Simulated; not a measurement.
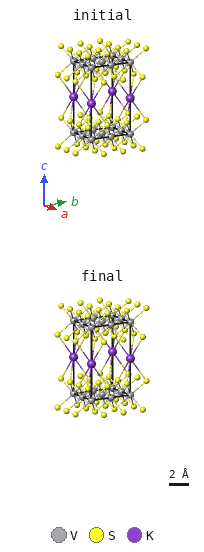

The structure of a crystal of KV4S8 (set up in P-3m1) (coarse preliminary run) before (top) and after (bottom) a relaxation, at one scale.

Style: ball-and-stick. Shown: the cell of the calculation, slightly off an axis.

Case: 1 K put on empty site 1 of 4 host cells, relaxed.

The calculation used DFT PBE+D3(BJ), scalar-relativistic, plane waves, PAW. (plane-wave cutoff 420 eV; k-point mesh 6 × 6 × 4; occupations gaussian; smearing width 0.1 eV; collinear spin; cell and atoms relaxed; force threshold 0.0325 eV/Å; at most 70 steps)

### What changed between the two?

Over 2 accepted moves (3 points after the start) the energy falls by 2.8 meV per atom. Largest force component: 0.25 eV/Å at the start, 0.015 eV/Å at the end. The pressure goes from 1.40 to 0.00 GPa. At 1 point the geometry stayed and the basis and grid were re-selected for the new cell (energy shift of 0.1 meV per atom at most each time). The largest moves relative to the cell, 0.026 Å, are those of S atoms. V and K stay in place. The volume changes by +2.6 %, with a = b 6.279 → 6.304 Å (+0.4 %), c 7.840 → 7.985 Å (+1.8 %). Some distances before and after: K–S 3.050 → 3.117 Å, S–V 2.332 → 2.350 Å. The space group stays P-3m1 (No. 164). The program noted that the starting moments weren't kept. Cost: 2.8 min on 2 threads of INTEL(R) XEON(R) PLATINUM 8581C CPU @ 2.10GHz (Emerald Rapids), on a shared host, peak memory 1.1 GiB.
